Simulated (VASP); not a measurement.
**Energy of AlAgS2 along an even scaling of the cell**

System: AlAgS2 (P3m1, 4 atoms in the cell).
Method: Kohn-Sham DFT of a periodic cell, PBE, VASP PAW PBE potentials, recommended, no spin polarisation (VASP 6.6.1).

The 7 runs differ only in the geometry, by an even scaling of the cell at fixed fractional positions. The structure derives from a Materials Project entry.

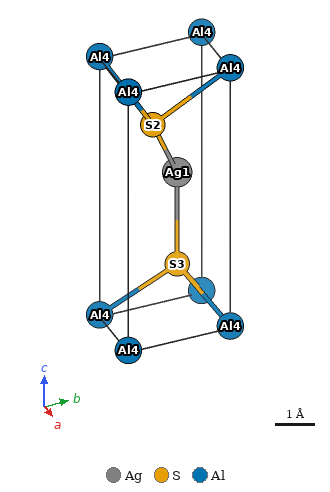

Figure 1. The structure of run 4 (ball-and-stick view of the cell of the calculation, seen slightly off an axis; atoms are numbered from 1 in the order of the input).

## INCAR of run 4
```
PREC = Accurate
ENCUT = 520
EDIFF = 1E-7
ISMEAR = -1
SIGMA = 0.05
LREAL = F
LASPH = T
NELM = 80
ALGO = Normal
ISIF = 2
LWAVE = F
LCHARG = F
GGA = PE
NBANDS = 21
```

## KPOINTS of run 4
```
Automatic mesh
0
Gamma
  9 9 4
```

## POSCAR of run 4
```
AlAgS2
1.0
    3.5402635149      0.0000000000      0.0000000000
   -1.7701317575      3.0659581400      0.0000000000
    0.0000000000      0.0000000000      6.8981830000
Ag S Al
1 2 1
Direct
    0.3333333333      0.6666666667      0.5432160000
    0.6666666667      0.3333333333      0.8047990000
    0.3333333333      0.6666666667      0.1886990000
    0.0000000000      0.0000000000      0.0082870000
```

Command:
```bash
cat potpaw_PBE.64/Ag/POTCAR potpaw_PBE.64/S/POTCAR potpaw_PBE.64/Al/POTCAR > POTCAR
mpirun -np 1 vasp_std > vasp.out
```

Run 6 has the same physical settings and fractional positions; its lattice vectors (Å) are:
```
   3.586851    0.000000    0.000000
  -1.793426    3.106304    0.000000
   0.000000    0.000000    6.988959
```

## Results, with one run withheld

| run | volume per atom (Å³) | free energy per atom, from the lowest run given (meV) | pressure (GPa) | gap on the mesh (eV) |
| --- | --- | --- | --- | --- |
| 1 | 17.596 | 17.69 | 5.51 | 1.98 |
| 2 | 17.970 | 7.24 | 3.38 | 1.88 |
| 3 | 18.344 | 1.51 | 1.47 | 1.80 |
| 4 | 18.719 | 0.00 | −0.24 | 1.71 |
| 5 | 19.093 | 2.27 | −1.77 | 1.62 |
| 6 | 19.467 | ? | ? | ? |
| 7 | 19.842 | 16.60 | −4.36 | 1.45 |

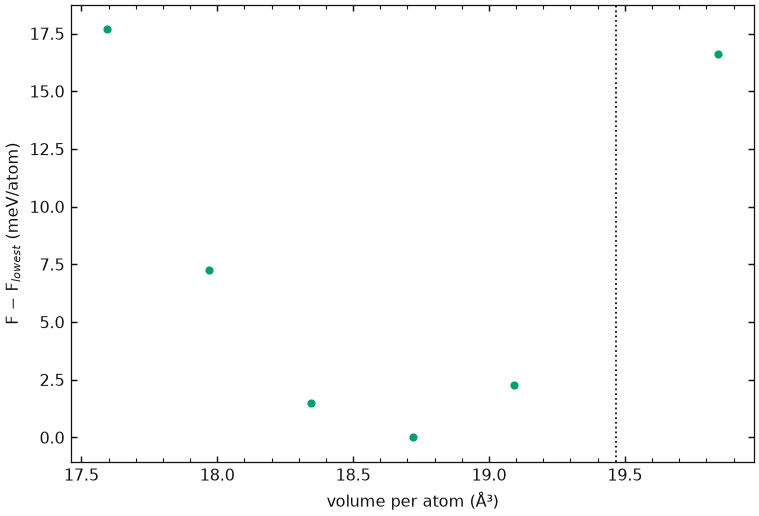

Figure 2. Free energy per atom of the runs given; the dotted line marks run 6.

Estimate the energy of run 6 from the others.

A cubic polynomial in V^(−2/3) (the Birch–Murnaghan form), fitted to the 6 runs given, misses them by under 0.01 meV per atom. With x = V^(−2/3) − 0.14260 Å⁻², it reads F = 0.12099 + 561.86 x + 5.3221e+05 x² + 1.0799e+06 x³ (meV per atom). At run 6 it gives 7.91 meV per atom, and the run itself gives 7.92. The slope of the fit gives a pressure −dF/dV of −3.09 GPa there, and the run prints −3.14 GPa. The fit has its minimum at 18.674 Å³ per atom, where V d²F/dV² gives 81.7 GPa. Cell shape and fractional positions are held, so this is the stiffness under even scaling; the relaxed bulk modulus wasn't computed. The gap on the mesh goes, without turning, from 1.98 eV in run 1 to 1.45 eV in run 7; run 6 has 1.54 eV. These are gaps of this functional on this mesh, which can miss the band edges; they aren't the measured gap.

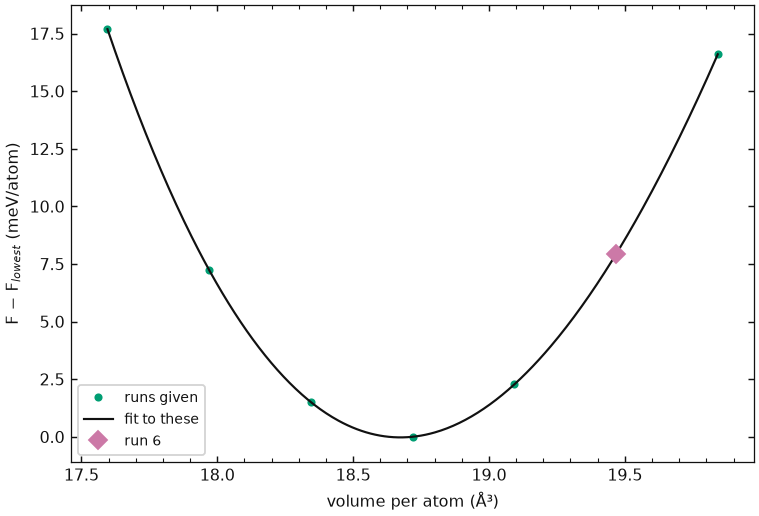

Figure 3. The fit and the withheld run.

## OSZICAR and lines of OUTCAR (run 6)
```
N       E                     dE             d eps       ncg     rms          rms(c)
DAV:   1     0.124271885096E+03    0.12427E+03   -0.11559E+04  1822   0.108E+03
DAV:   2    -0.106312570045E+02   -0.13490E+03   -0.12820E+03  2113   0.218E+02
DAV:   3    -0.182449171167E+02   -0.76137E+01   -0.75551E+01  2295   0.509E+01
DAV:   4    -0.183435814540E+02   -0.98664E-01   -0.98606E-01  2147   0.652E+00
DAV:   5    -0.183454317081E+02   -0.18503E-02   -0.18502E-02  2357   0.895E-01    0.914E+00
DAV:   6    -0.174701456201E+02    0.87529E+00   -0.21896E+00  2094   0.161E+01    0.670E+00
DAV:   7    -0.174564584776E+02    0.13687E-01   -0.84271E-01  2201   0.479E+00    0.378E+00
DAV:   8    -0.174518773683E+02    0.45811E-02   -0.20740E-02  2228   0.102E+00    0.784E-01
DAV:   9    -0.174513651097E+02    0.51226E-03   -0.36486E-03  2256   0.581E-01    0.191E-01
DAV:  10    -0.174513842273E+02   -0.19118E-04   -0.34339E-04  2181   0.127E-01    0.145E-01
DAV:  11    -0.174514535644E+02   -0.69337E-04   -0.10984E-04  2131   0.721E-02    0.495E-02
DAV:  12    -0.174514809015E+02   -0.27337E-04   -0.35400E-05  2144   0.379E-02    0.129E-02
DAV:  13    -0.174514826186E+02   -0.17171E-05   -0.28044E-06  2340   0.107E-02    0.640E-03
DAV:  14    -0.174514832128E+02   -0.59419E-06   -0.81186E-07  2091   0.497E-03    0.290E-03
DAV:  15    -0.174514831527E+02    0.60063E-07   -0.76635E-08  1651   0.193E-03
   1 F= -.17451483E+02 E0= -.17451483E+02  d E =-.912520E-08
[... from OUTCAR:]
  free energy    TOTEN  =       -17.45148315 eV
  energy without entropy =      -17.45148314  energy(sigma->0) =      -17.45148315
 E-fermi :   5.6099     XC(G=0):  -9.9699     alpha+bet :-11.3565
  free  energy   TOTEN  =       -17.4514831527 eV
  energy  without entropy=      -17.4514831436  energy(sigma->0) =      -17.45148315
```

Wall times with 4 atoms in the input: PBE equation of state (6 runs), 1.7 to 2.1 min each; PBE single point, 2.3 min. They ran on one MPI rank of AMD EPYC 7R43 (Zen 3). Each time covers all that its run computed. The hosts were shared with other jobs, which can slow a run.
